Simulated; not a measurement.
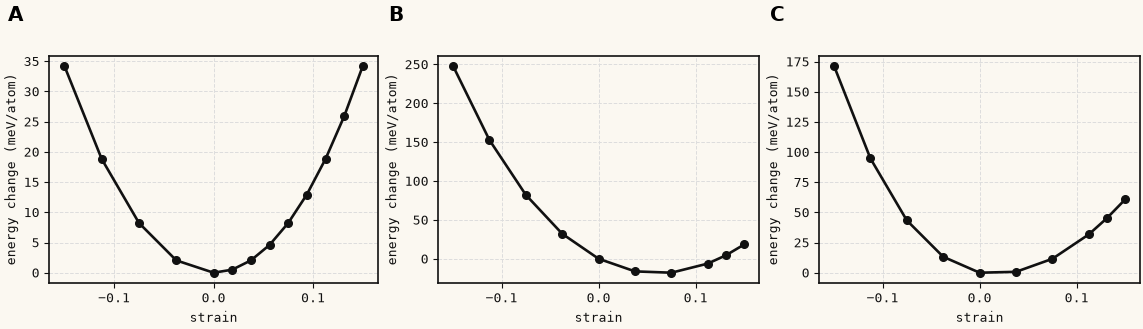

Each panel shows the energy change against strain for one of these solids: SrCl₂, Fm-3m (No. 225), 28.2 Å³/atom, strain pattern [0, 0, 0, 0, 1, 0]; SrTl, Pm-3m (No. 221), 32.8 Å³/atom, strain pattern [0, 1, 0, 0, 0, 0]; Y, Fm-3m (No. 225), 30.7 Å³/atom, strain pattern [0, 0, 1, 0, 0, 0].

Computed with an electronic-structure code: homogeneous strain of a crystal along one Voigt pattern with engineering shear, fractional coordinates fixed, by plane-wave density functional theory with PAW datasets, free energies less that of the undisturbed cell; scalar-relativistic. Level: r2SCAN, no spin polarisation.

Q: Which panel belongs to which solid?

A: A is SrCl₂ (energy change from 0.00 meV/atom to 34.24 meV/atom); B is Y (energy change from −18 meV/atom to 248 meV/atom); C is SrTl (energy change from 0 meV/atom to 171 meV/atom).

For SrCl₂, limits of the calculation: reference crystal is not relaxed.

For SrTl, limits of the calculation: reference crystal is not relaxed.

For Y, limits of the calculation: reference crystal is not relaxed.

Time and hardware: 29 of the runs behind this (r2SCAN single point) took 4.5 to 45 s of wall time each (median 20 s), on one thread of Arm Neoverse N1 or Arm Neoverse V1. The hosts were shared, and the program was a development build.
